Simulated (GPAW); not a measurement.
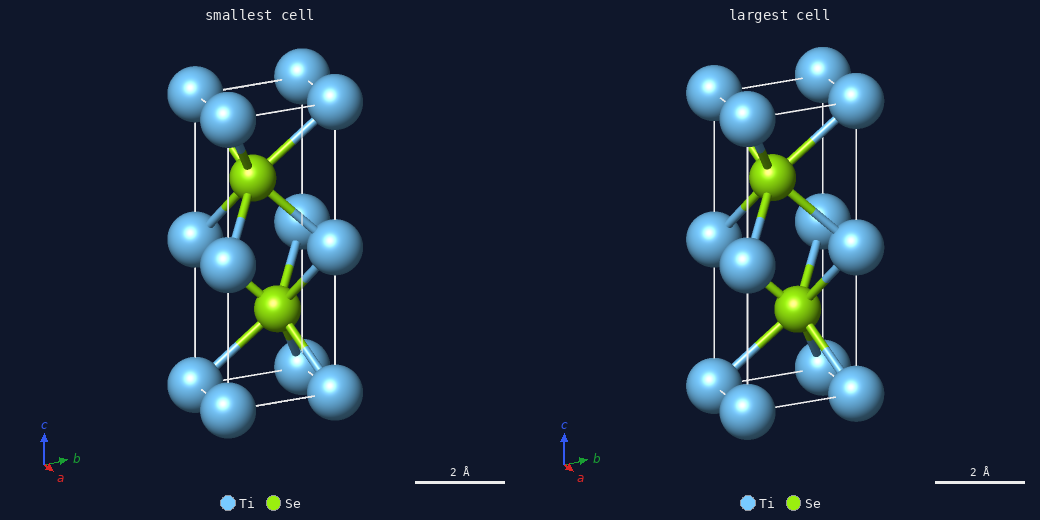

TiSe, nickel arsenide (NiAs) type, space group P6₃/mmc (No. 194), relaxed (cell and atoms, zero pressure) with five choices of dispersion term on top of PBEsol; the smallest and the largest of the relaxed conventional cells are drawn to one scale (sticks follow a distance rule). The start was a structure as deposited in the Crystallography Open Database.

Alike in all runs: GPAW 26.7.0; functional PBEsol; potentials PAW data sets generated in the run's folder for this functional; cutoff 600 eV; k mesh 6 × 6 × 3 on the run's cell of 4 atoms; occupations fermi-dirac, width 0.05 eV; no spin polarisation; no spin-orbit coupling. All runs are metallic.

```tsv
level	volume (Å³/atom)	a (Å)	c (Å)
D4	?	?	?
none	16.50	3.363	6.737
D3	16.18	3.343	6.690
D3(BJ)-ATM	15.95	3.316	6.697
D3(BJ)	15.83	3.307	6.687
```

> Fill in the row of D4.

Volume 16.24 Å³/atom; a 3.342 Å; c 6.717 Å. That is between D3 and none in volume.

> Order the levels by the relaxed volume, smallest first.

D3(BJ) (15.83 Å³/atom), D3(BJ)-ATM (15.95 Å³/atom), D3 (16.18 Å³/atom), D4 (16.24 Å³/atom), none (16.50 Å³/atom). Rows within a few tenths of a per cent can't be told apart.

Caveat: later steps reuse the first step's grids; pairwise dispersion terms can overbind metals strongly.

Run times: 5 timed runs behind this (inputs of 4 atoms) took 2.8 to 4.8 min of wall time each (median 3.3 min), on one thread of Arm Neoverse V1. Of these: PBEsol+D3 cell relaxation, 2.8 min; PBEsol cell relaxation, 3.1 min; PBEsol+D3(BJ) cell relaxation, 3.6 min; PBEsol+D4 cell relaxation, 4.8 min. This isn't a like-for-like benchmark. The hosts were shared with other jobs, which can slow a run.
